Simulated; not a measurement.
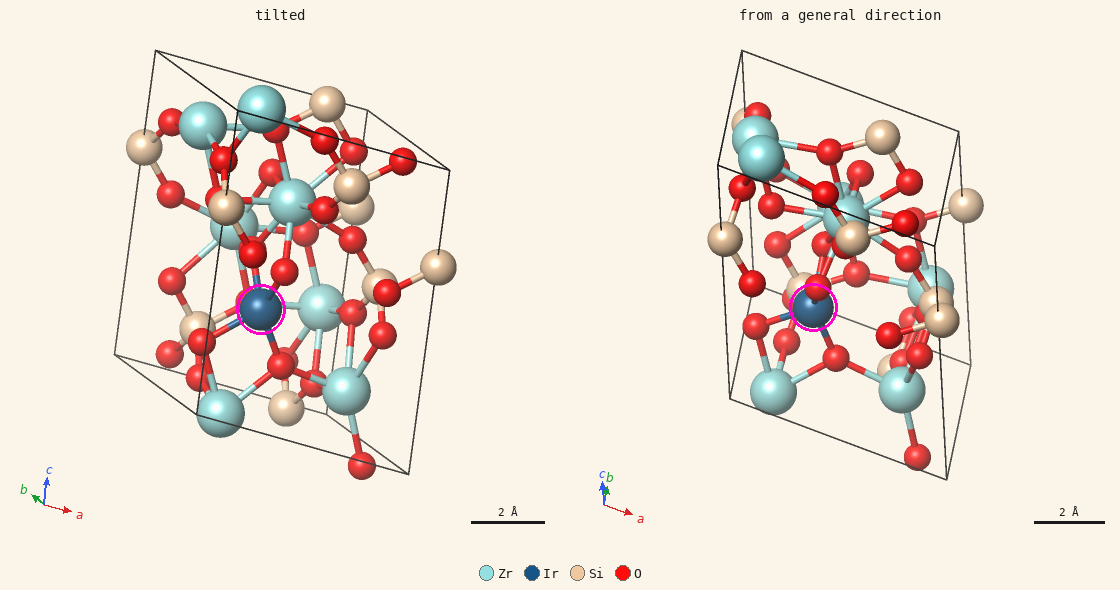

Drawn in the ball-and-stick manner and seen slightly off an axis and from a general direction. Thin lines show the supercell, with boundary atoms drawn in all their periodic places. The host is ZrSiO₄, in a cell of 36 sites, and the cell is neutral. A ring marks the defect's site.

> What imperfection does the supercell contain?

Iridium on a silicon site (a substitutional impurity). It is bonded to four O at about 1.8 Å. Some metal-metal contacts may not be counted.

Setup: DFT PBE, scalar-relativistic, plane waves, PAW; a basis cut at 420 eV, a 2×2×2 mesh of k-points, Gaussian smearing of 0.01 eV, collinear spins.

> Does the defect carry a magnetic moment?

Yes, a net moment of 1.0 μB per cell in this solution.

The atoms were relaxed in the host's cell with DFT PBE, scalar-relativistic, plane waves, PAW.

Run time: the PBE relaxation behind this (36 atoms in its input) needed 91 s of wall time on 4 threads of Intel Xeon at 2.5 GHz (Skylake/Cascade Lake), with a peak memory of 2.1 GiB. The machine was shared, so the time is rough. The program was a development build.
